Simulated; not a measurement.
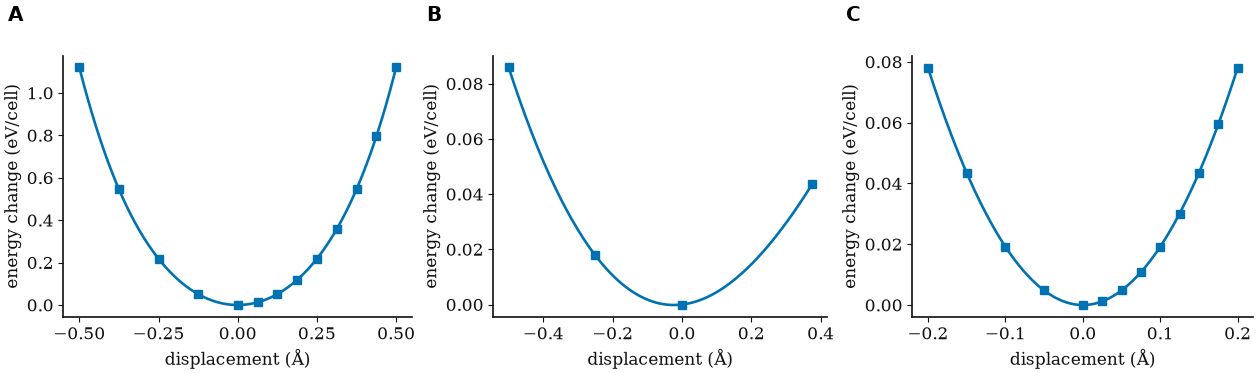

Each panel shows the energy change against displacement for one of these solids: CsHgCl₃, Pm-3m (No. 221), 32.2 Å³/atom, moved element Cs, direction [0.70711, -0.70711, 0.0]; CuPd, Pm-3m (No. 221), 13.3 Å³/atom, moved element Cu, direction [-0.57735, -0.57735, -0.57735]; YRh, Pm-3m (No. 221), 19.8 Å³/atom, moved element Y, direction [0.70711, -0.70711, 0.0].

Calculation: all atoms of one element of a crystal moved along a line, all else fixed, by plane-wave density functional theory with PAW datasets, free energies less that of the undisturbed cell, pressure positive in compression; scalar-relativistic. Level: r2SCAN, no spin polarisation.

**Which panel belongs to which solid?**

A is CuPd (energy change from 0.00 eV/cell to 1.12 eV/cell); B is CsHgCl₃ (energy change from 0.0000 eV/cell to 0.0859 eV/cell); C is YRh (energy change from 0.0000 eV/cell to 0.0781 eV/cell).

For CsHgCl₃, limits of the calculation: reference crystal is not relaxed.

For CuPd, limits of the calculation: reference crystal is not relaxed.

For YRh, limits of the calculation: reference crystal is not relaxed.

Run times: 22 of the runs behind this (r2SCAN single point; inputs of 2 to 5 atoms) took 15 s to 2.8 min of wall time each (median 68 s), on one thread of Arm Neoverse V1 or Arm Neoverse V2. Launch command: `dft run input.yaml --threads 1 --pin off --max-ram 2560MiB --backend cpu --events-out ev --progress --plain --runs-dir out`. The hosts were shared, and the program was a development build.
